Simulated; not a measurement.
Geometry relaxation, with input and output: TaN (part 1 of 3)

- system: TaN (slab, 24 atoms in the cell)
- method: DFT PBE+D3(BJ), scalar-relativistic, plane waves, PAW, no spin polarisation

The structure derives from an entry of the Crystallography Open Database. The input holds or restrains some coordinates. It belongs to a series of runs on one base structure; here: clean slab, lower planes held. Figures and captions count atoms from 1; the log counts them from 0 in places.

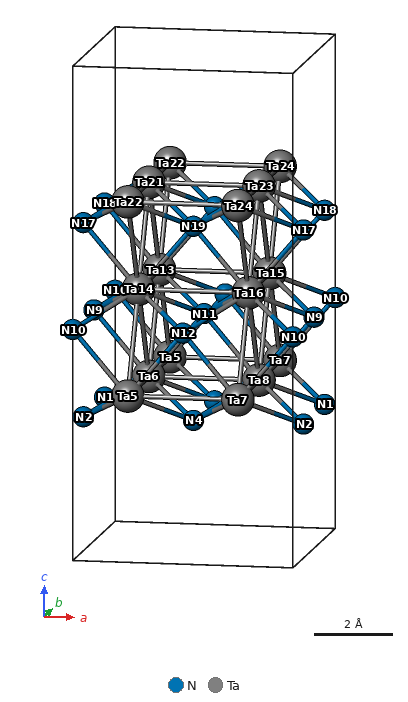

Fig. 1: The input geometry (ball-and-stick view of the cell of the calculation, with the vacuum cut short, seen slightly off an axis; atoms are numbered from 1 in the order of the input). An atom can appear more than once, as a periodic image.

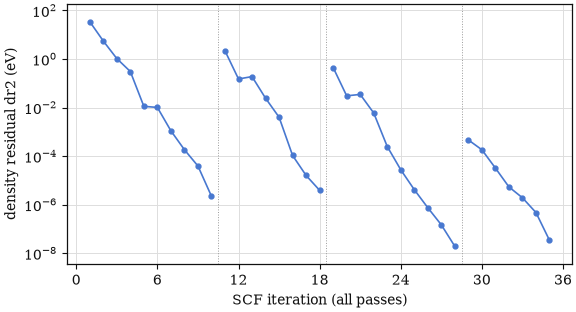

Fig. 2: Convergence of the self-consistent field: density residual dr2 against the SCF iteration. The dotted lines part the SCF passes of the relaxation: geometry steps, rejected trials and re-solves on a re-selected basis. The passes take 10, 8, 10 and 7 iterations.

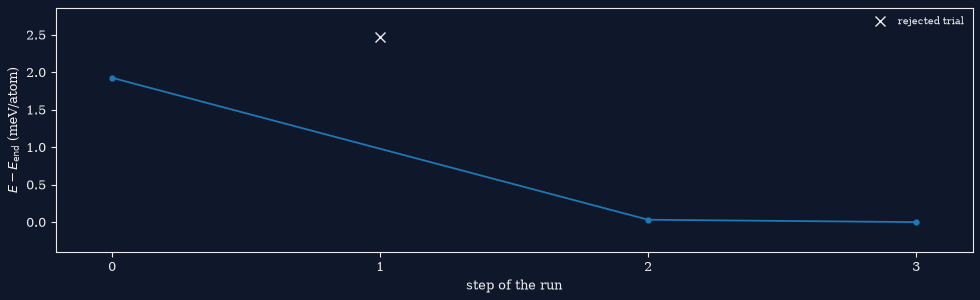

Fig. 3: Progress of the restrained relaxation, step by step (the first geometry is step 0 here and step 1 in the log).

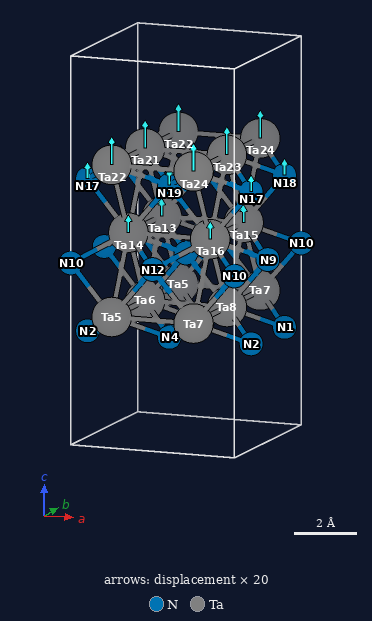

Fig. 4: The starting structure with the displacements as teal arrows, magnified 20 times (ball-and-stick view of the cell of the calculation, with the vacuum cut short, seen slightly off an axis). The largest moves, 0.049 Å, are those of Ta21, Ta22, Ta23 and Ta24. By element the largest moves are Ta 0.049 Å, N 0.029 Å. The lattice vectors keep their values. Among the contacts that change: Ta5–Ta13 2.929 → 2.956 Å, Ta13–Ta21 2.929 → 2.944 Å, N10–Ta13 2.221 → 2.233 Å. Over 3 geometry steps the energy falls by 1.9 meV per atom. The largest force component left free by the constraints goes from 0.39 to 0.018 eV/Å. The line search rejected the trial step at point 1 (counted from 0) and went back. (Atoms are counted from 1 in the order of the input.)

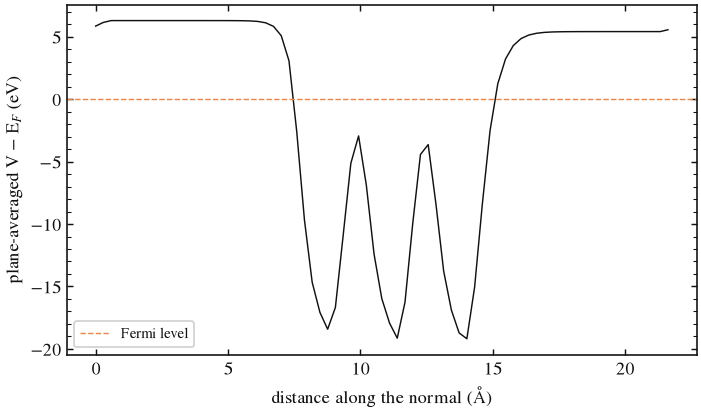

Fig. 5: Plane average of the electrostatic potential energy of an electron across the cell, from the Fermi level. The vacuum level lies 5.41 eV above the Fermi level on the upper side and 6.29 eV on the lower.

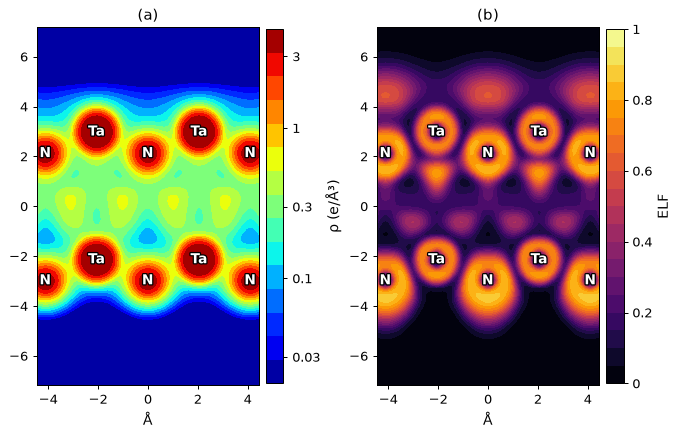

Fig. 6: (a) valence pseudo-density; (b) electron localisation function on the (110) plane of the calculation cell, a cut from vacuum to vacuum. Ta–N (2.22 Å): the density is about 0.58 e/Å³ at the midpoint; the ELF is about 0.25 at the midpoint (no shared pair; the contact is polar). The density dies away to nearly zero in the vacuum. The strong features right at Ta lie inside the PAW spheres (semicore, d or f shells) and say nothing about bonding. In a PAW calculation such maps are meaningful between the atoms, not at the nuclei.

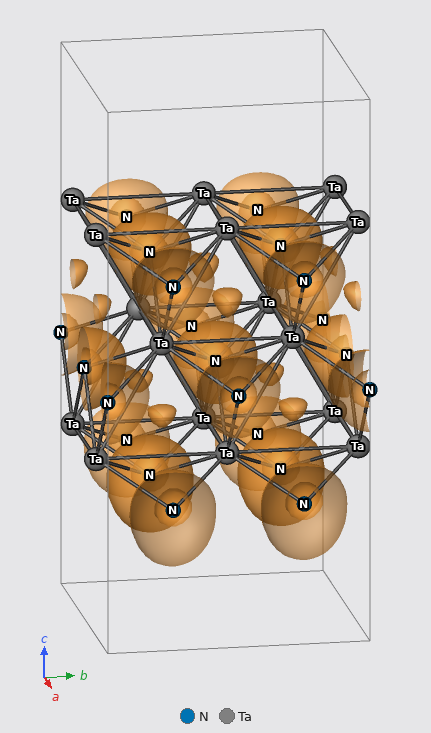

Fig. 7: Isosurface of the electron localisation function at 0.65 (orange), seen slightly off an axis. Only the valence region is drawn (cores and ρ < 0.01 e/Å³ removed). Sticks mark near contacts. Values along some short contacts: Ta–N (2.22 Å): the ELF is about 0.20 at the midpoint (a polar contact without a shared pair, in a metal). Ta–Ta (2.88 Å): the ELF is about 0.25 at the midpoint (no localised pair between them).

The input and output of the run follow.

The input
```yaml
crystal:
  lattice:
    - [5.7615861975, 0.0, 0.0]
    - [0.0, 5.8570264691, 0.0]
    - [0.0, 0.0, 21.917722665]
  atoms:
    - { symbol: "N", position: [0.0, 0.75, 0.3650014248] }
    - { symbol: "N", position: [0.0, 0.25, 0.3650014248] }
    - { symbol: "N", position: [0.5, 0.75, 0.3650014248] }
    - { symbol: "N", position: [0.5, 0.25, 0.3650014248] }
    - { symbol: Ta, position: [0.25, 0.0, 0.4035724463] }
    - { symbol: Ta, position: [0.25, 0.5, 0.4035724463] }
    - { symbol: Ta, position: [0.75, 0.0, 0.4035724463] }
    - { symbol: Ta, position: [0.75, 0.5, 0.4035724463] }
    - { symbol: "N", position: [0.0, 0.5, 0.4807144893] }
    - { symbol: "N", position: [0.0, 0.0, 0.4807144893] }
    - { symbol: "N", position: [0.5, 0.5, 0.4807144893] }
    - { symbol: "N", position: [0.5, 0.0, 0.4807144893] }
    - { symbol: Ta, position: [0.25, 0.75, 0.5192855107] }
    - { symbol: Ta, position: [0.25, 0.25, 0.5192855107] }
    - { symbol: Ta, position: [0.75, 0.75, 0.5192855107] }
    - { symbol: Ta, position: [0.75, 0.25, 0.5192855107] }
    - { symbol: "N", position: [0.0, 0.25, 0.5964275537] }
    - { symbol: "N", position: [0.0, 0.75, 0.5964275537] }
    - { symbol: "N", position: [0.5, 0.25, 0.5964275537] }
    - { symbol: "N", position: [0.5, 0.75, 0.5964275537] }
    - { symbol: Ta, position: [0.25, 0.5, 0.6349985752] }
    - { symbol: Ta, position: [0.25, 0.0, 0.6349985752] }
    - { symbol: Ta, position: [0.75, 0.5, 0.6349985752] }
    - { symbol: Ta, position: [0.75, 0.0, 0.6349985752] }
basis:
  ecutwfc: 420
kpoints:
  mp_grid: { grid: [3, 3, 1] }
hamiltonian:
  xc: pbe
  dispersion: d3bj
scf:
  occupations: { method: gaussian, width: 0.1 }
output:
  forces: true
  eigenvalues: true
  write_density: true
  write_potential: true
  elf: true
  volumetric_format: npy
relax:
  adjacent_minimum: "off"
  f_tol: 0.03
  max_steps: 70
  constraints: [{ sites: [0, 1, 2, 3, 4, 5, 6, 7, 8, 9, 10, 11] }]
efield:
  axis: 3
  dipole_correction: true
  ramp_width: 0.04
```

Run as:
```bash
dft run input.yaml --threads 4 --pin off --max-ram 10240MiB --backend cpu --events-out ev --progress --plain --runs-dir out
```

What the program printed
```
Engine: dft, x86_64-unknown-linux-gnu
Pseudopotentials: kind: paw
Pseudopotential: N, paw, valence charge 5, recommended cutoff 420 eV (normal), N.paw
Pseudopotential: Ta, paw, valence charge 13, recommended cutoff 420 eV (normal), Ta.paw
Functional definition: PBE
  parameter kappa = 0.804
  parameter beta = 0.06672455060314922
  exchange = pbe_x(kappa = kappa, mu = beta*pi^2/3)
  correlation = pbe_c(beta = beta)
Crystal: 24 atoms, lattice volume = 739.630 Å³
Basis set: ecut = 420 eV, 14485 PW (Γ), exchange–correlation on 80×80×300 points (8 copies of the dense FFT grid, shifted against one another)
Bands: 132, of which v1, the nominal top of the filled ones, is band 108 counted from 1 (107 counted from 0)
Symmetry: 16 space group operations
Space group: Pmm2 (ITA 25), of the structure as read, at distance tolerance 9.0e-5 Å
k-points: 4 of 9
Non-local potential: N, projectors of the file, l = 0: 2, l = 1: 2, l = 2: 1
Non-local potential: Ta, projectors of the file, l = 0: 3, l = 1: 2, l = 2: 2, l = 3: 1
PAW form: soft (Blöchl's): semilocal exchange-correlation on the pseudo side does not see the compensation charge
PAW one-centre angular grid: N, 110 points (default); XC on 64 Gauss nodes
PAW one-centre angular grid: Ta, 590 points (default); XC on 64 Gauss nodes
Initial density: superposition of atomic densities (neutral atoms: chi_scale 0, normalization atom), corrected by the library's trained network
Initial wavefunctions: pseudopotential atomic-orbital guess
Functional: x = pbe(κ = 0.804, μ = 0.2195149727645171), c = pbe(β = 0.06672455060314922)
SCF iter   1: F=—  HF=-123819.067368 eV  |F-HF|=—  |Δ(HF+E_count)|=         —  Δρ=1.43e-2  dr2=3.44e1  ethr=1.77e-3  p=-0.122 e·Å  D=-3.00e-2 V/Å  ΔV_dip=0.66 eV  dr2_dipole=1.43e1  V_vac-E_F(+/−)=5.66/5.01 eV  ⟨swp⟩=10.5  Hψ=2775  notcnv=0  defer=2
efield: sawtooth ramp at fractional position 0.9800 (placed from the atoms, in the widest stretch of the axis that holds none; the zero of the levels goes with the place), width 0.0400; the density the first Hamiltonian is built on has a dipole p = -0.122 e·Å; the dipole correction subtracts the counter field D = -3.00e-2 V/Å, which shifts the + side's vacuum level by +0.66 eV against the − side's; the planar-averaged density in the ramp window peaks in size at 3.8e-5 e/Å³
preconditioner: auto → LDOS  [insulator: Δε(μ)=0.164 eV  Ē_g=8.813 eV  σ=0.100 eV  W_gap=0.53  n_scr=126 (ndim 8)  ℏωp=15.0 eV  f_vac=0.570  D(μ)=10.75/eV (n_scr^D=58)  ε∞_Penn≈3.9  β→1.0]
SCF iter   2: F=—  HF=-123817.823522 eV  |F-HF|=—  |Δ(HF+E_count)|=    1.24e0  Δρ=1.18e-2  dr2=5.51e0  ethr=1.77e-3  p=0.045 e·Å  D=1.10e-2 V/Å  ΔV_dip=-0.24 eV  dr2_dipole=1.87e0  V_vac-E_F(+/−)=5.38/5.62 eV  ⟨swp⟩=3.8  Hψ=837  notcnv=0  defer=65
SCF iter   3: F=—  HF=-123817.577607 eV  |F-HF|=—  |Δ(HF+E_count)|=   2.46e-1  Δρ=8.29e-3  dr2=1.04e0  ethr=1.77e-3  p=0.181 e·Å  D=4.43e-2 V/Å  ΔV_dip=-0.97 eV  dr2_dipole=1.34e-1  V_vac-E_F(+/−)=5.39/6.36 eV  ⟨swp⟩=3.2  Hψ=838  notcnv=0  defer=60
SCF iter   4: F=—  HF=-123817.453065 eV  |F-HF|=—  |Δ(HF+E_count)|=   1.25e-1  Δρ=2.73e-3  dr2=3.04e-1  ethr=4.83e-4  p=0.194 e·Å  D=4.75e-2 V/Å  ΔV_dip=-1.04 eV  dr2_dipole=1.20e-1  V_vac-E_F(+/−)=5.34/6.38 eV  ⟨swp⟩=2.8  Hψ=761  notcnv=0  defer=63
SCF iter   5: F=—  HF=-123817.442599 eV  |F-HF|=—  |Δ(HF+E_count)|=   1.05e-2  Δρ=8.93e-4  dr2=1.12e-2  ethr=1.41e-4  p=0.171 e·Å  D=4.18e-2 V/Å  ΔV_dip=-0.92 eV  dr2_dipole=1.93e-3  V_vac-E_F(+/−)=5.38/6.29 eV  ⟨swp⟩=1.5  Hψ=597  notcnv=0  defer=63
SCF iter   6: F=—  HF=-123817.443099 eV  |F-HF|=—  |Δ(HF+E_count)|=   5.00e-4  Δρ=4.73e-4  dr2=1.01e-2  ethr=5.20e-6  p=0.169 e·Å  D=4.13e-2 V/Å  ΔV_dip=-0.90 eV  dr2_dipole=3.68e-3  V_vac-E_F(+/−)=5.39/6.29 eV  ⟨swp⟩=2.8  Hψ=785  notcnv=0  defer=62
SCF iter   7: F=—  HF=-123817.443140 eV  |F-HF|=—  |Δ(HF+E_count)|=   4.08e-5  Δρ=2.42e-4  dr2=1.10e-3  ethr=4.67e-6  p=0.170 e·Å  D=4.15e-2 V/Å  ΔV_dip=-0.91 eV  dr2_dipole=3.34e-4  V_vac-E_F(+/−)=5.40/6.31 eV  ⟨swp⟩=1.5  Hψ=476  notcnv=0  defer=62
SCF iter   8: F=—  HF=-123817.443338 eV  |F-HF|=—  |Δ(HF+E_count)|=   1.98e-4  Δρ=1.31e-4  dr2=1.83e-4  ethr=5.10e-7  p=0.170 e·Å  D=4.16e-2 V/Å  ΔV_dip=-0.91 eV  dr2_dipole=5.35e-5  V_vac-E_F(+/−)=5.40/6.31 eV  ⟨swp⟩=2.2  Hψ=628  notcnv=0  defer=62
SCF iter   9: F=—  HF=-123817.443427 eV  |F-HF|=—  |Δ(HF+E_count)|=   8.87e-5  Δρ=6.48e-5  dr2=3.90e-5  ethr=8.49e-8  p=0.169 e·Å  D=4.14e-2 V/Å  ΔV_dip=-0.91 eV  dr2_dipole=9.23e-6  V_vac-E_F(+/−)=5.40/6.31 eV  ⟨swp⟩=2.0  Hψ=662  notcnv=0  defer=62
SCF iter  10: F=-123817.443460 eV  HF=-123817.443456 eV  |F-HF|=3.49e-6  |Δ(HF+E_count)|=   2.97e-5  Δρ=2.30e-5  dr2=2.22e-6  ethr=1.04e-8  p=0.169 e·Å  D=4.13e-2 V/Å  ΔV_dip=-0.91 eV  dr2_dipole=2.76e-8  V_vac-E_F(+/−)=5.41/6.31 eV  ⟨swp⟩=32.2  Hψ=6602  notcnv=0
SCF 1 converged in 10 iterations: F = -123817.443460 eV  dr2 = 2.22e-6
  Residual-converged pass: ⟨swp⟩=1.0  Hψ=544  notcnv=0  max |occ|·‖R‖ = 7.0e-9 eV (tolerance 1.0e-8 eV)  dr2=2.22e-6  dr2_onsite=5.10e-8  max |Δocc| = 1.9e-10
  greatest PAW one-centre occupation: 0.999 electrons in one spin orbital (limit 2), on the Ta atom at site 15 (counted from 0), in its partial waves of l = 0
relax step   1: F+E_penalty+E_count = -123817.44345968 eV  Δ(F+E_penalty+E_count) = +0.000e0 eV  max|allowed force component| = 3.872e-1 eV/Å  Δτ_max = 0.0000 Å  (10 SCF iters, dr2 threshold 2.25e-5 eV, accepted)
Initial density: handed on by an earlier stage of this run
Initial wavefunctions: those handed on with the density
iter 1 solved again at ethr=9.59e-4 eV; its pass at ethr=3.10e-3 eV (dr2=2.07e0 eV) is discarded
```

Timing: a run of the PBE+D3(BJ) relaxation behind this (24 atoms in its input) took 32 s on 4 threads of Intel Xeon 6975P-C (Granite Rapids), with a peak memory of 1.9 GiB. The host was shared, so the time is rough. The program was a development build.
